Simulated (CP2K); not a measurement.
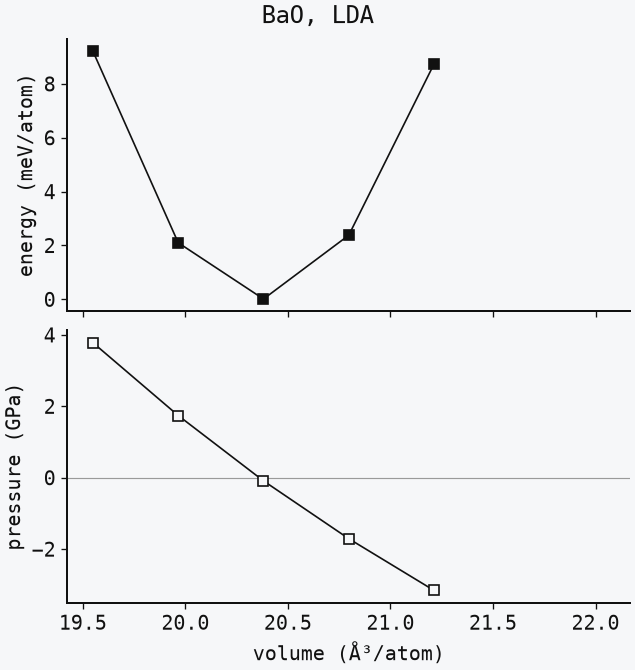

Plotted: energy and pressure against volume for BaO, space group Fm-3m (No. 225).

Cell as given: a = 3.889 Å, b = 3.889 Å, c = 3.889 Å, α = 60.00°, β = 60.00°, γ = 60.00°; 2 atoms.

Calculation (CP2K 2026.2): DFT in Gaussian orbitals with a plane-wave density, no spin polarisation; energies at scaled volumes of the given cell, shape and fractions fixed, counted from the fit's minimum, third-order Birch-Murnaghan fit. Level: LDA.

k mesh 8×8×8; occupations Fermi–Dirac; smearing width 0.05 eV; potentials GTH PADE with UZH TZVP basis; density cutoff 8163 eV; program settings ngrids 5, basis sets Ba TZVP-MOLOPT-PBE-GTH-q10, basis sets O TZVP-MOLOPT-PBE-GTH-q6, cutoff ry 600 Ry, rel cutoff ry 60 Ry.

The points at volume 21.63 Å³/atom and 22.04 Å³/atom are left out of the plot. What values does the calculation give there?

```
volume (Å³/atom)  energy (meV/atom)  pressure (GPa)
           21.63              18.65           -4.45
           22.04              31.73           -5.60
```

Run time: the LDA equation of state behind this (2 atoms in its input) needed 11 min (wall time) on one thread of Arm Neoverse V1. The host was shared, so the time is rough.
